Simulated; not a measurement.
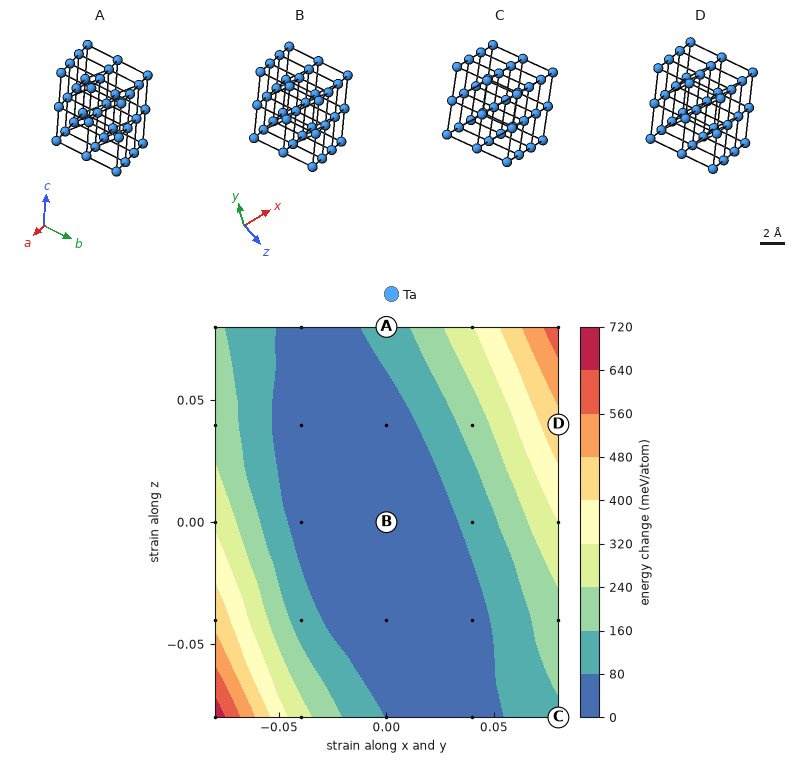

A scan of solid Ta (Im-3m): the cell is strained equally along x and y and separately along z, with the atoms kept at their fractional coordinates. x, y and z are the Cartesian axes of the input. The map is interpolated between the computed points (dots). The lettered frames are marked on it. A ball-and-stick model of the cell of the calculation, repeated 3 × 2 × 2 with one cell outlined, seen slightly off an axis.

Level of theory: DFT PBEsol, scalar-relativistic, plane waves, PAW. Set-up: plane-wave cutoff 420 eV; k-point mesh 20 × 20 × 20; occupations gaussian; smearing width 0.15 eV; no spin polarisation. Energies (free energies at the smearing named) are counted from the cell as listed in its source, which wasn't relaxed.

Q: Where is the lowest point of the map, and what else does it tell?

A: In pairs of (strain along x and y; strain along z): the lowest computed point lies at (0.000, 0.000) (0 meV/atom), the highest at (−0.080, −0.080) (693 meV/atom). The valley is tilted: raising the in-plane strain is made harder by raising the strain along z. Over the ranges scanned the energy rises more along the first axis, the in-plane strain. The pressure runs from −32.1 GPa at (0.080, 0.080) to 73.0 GPa at (−0.080, −0.080). The frames lie at A (0.000, 0.080): 116 meV/atom, B (0.000, 0.000): 0 meV/atom, C (0.080, −0.080): 144 meV/atom, D (0.080, 0.040): 454 meV/atom.

The computed points:

Rows: strain along x and y; columns: strain along z; values in meV/atom.

```csv
,−0.080,−0.040,0.000,0.040,0.080
−0.080,693,461,308,216,174
−0.040,273,127,52,31,54
0.000,77,10,0,40,116
0.040,49,54,104,194,315
0.080,144,213,319,454,612
```

Time and hardware: 25 of the runs behind this (PBEsol single point) took 3.4 to 20 s of wall time each (median 12 s), on one thread of Arm Neoverse V2 or Intel Xeon at 2.5 GHz (Skylake/Cascade Lake). Launch command: `dft run input.yaml --threads 1 --pin off --max-ram 2560MiB --backend cpu --events-out ev --progress --plain --runs-dir out`. The hosts were shared with other jobs. The program was a development build.
